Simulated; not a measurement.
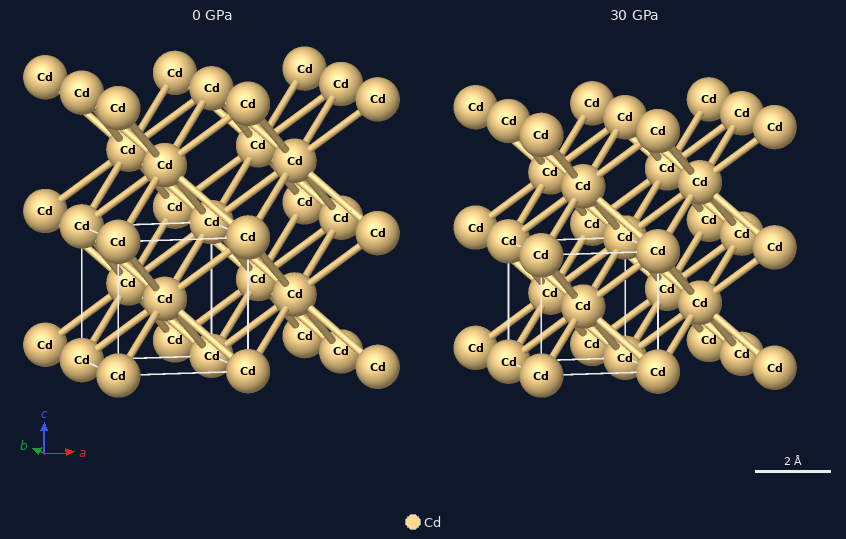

Solid Cd (set up in Im-3m), relaxed (cell and atoms) at several target pressures. The picture shows the first and the last member. A ball-and-stick model of the conventional cell (2 times the calculation's cell), repeated 2 × 2 × 2 with one cell outlined, seen slightly off an axis. Lengths and directions refer to the drawn axes.

Computed with an electronic-structure code: PBE, built-in PAW. Set-up: plane-wave cutoff 420 eV; k-point mesh 10 × 10 × 10; occupations fermi-dirac; smearing width 0.05 eV; no spin polarisation; cell and atoms relaxed; force threshold 0.01 eV/Å.

| pressure (GPa) | volume (Å³/atom) | a (Å) |
| --- | --- | --- |
| 0 | 23.447 | 3.606 |
| 2 | 22.264 | 3.544 |
| 5 | 21.089 | 3.481 |
| 10 | ? | ? |
| 20 | 18.177 | 3.313 |
| 30 | 17.066 | 3.244 |

Fill in the missing row.

Murnaghan's form V = V₀(1 + B′P/B₀)^(−1/B′), with V₀ = 23.447 Å³ from the row at zero pressure, fits the other rows with B₀ = 34.5 GPa and B′ = 5.63 (largest miss 0.054 Å³). At 10 GPa it gives 23.447 × (1 + 5.63 × 10/34.5)^(−1/5.63) = 19.744 Å³ per atom. The calculation gives 19.821 Å³/atom (a = 3.410 Å). The estimate is 0.077 Å³/atom too low. From the first member to the last: Cd–Cd 3.123 → 2.809 Å.

The whole series:

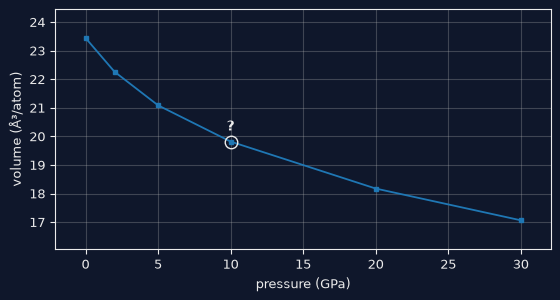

Whether another phase lies lower wasn't checked.

Timing: 6 timed runs behind this (PBE cell relaxation) needed 2.1 to 3.8 s of wall time each (median 2.6 s), on 2 threads of Arm Neoverse V2. Launch command: `dft run input.yaml --threads 2 --pin off --max-ram 5632MiB --backend cpu --events-out ev --progress --plain --runs-dir out`. The hosts were shared, so the times are rough. The program was a development build.
